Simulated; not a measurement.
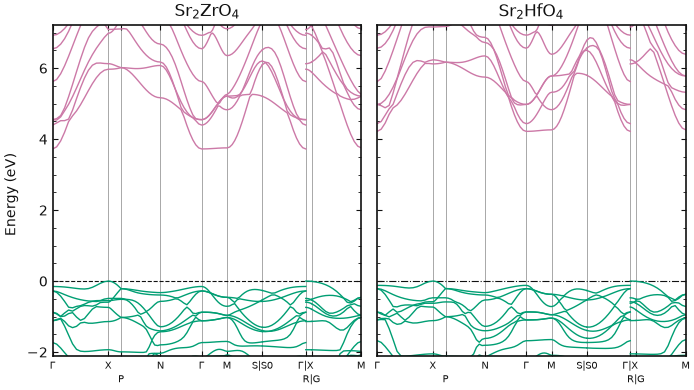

Band structures of two compounds with space group I4/mmm and 7 atoms in the cell that differ in one element, each in its own cell. Zero is the valence-band top, or the Fermi level for a metal. DFT r2SCAN, scalar-relativistic, plane waves, PAW, no spin polarisation.

> What does putting Hf in place of Zr do to the gap?

Gaps along the path: Sr$_{2}$ZrO$_{4}$ 3.72 eV (indirect), at 15.8 Å³ per atom; Sr$_{2}$HfO$_{4}$ 4.22 eV (indirect), at 15.6 Å³ per atom. Going from Zr to the heavier Hf widens the gap by 0.50 eV.

Spin-orbit coupling is left out, which matters for Hf.

Cost: of two timed runs behind this (r2SCAN single point), the shorter took 3.3 min of wall time and the longer 3.5 min, on one thread of Arm Neoverse V1. Shared hosts; development build.
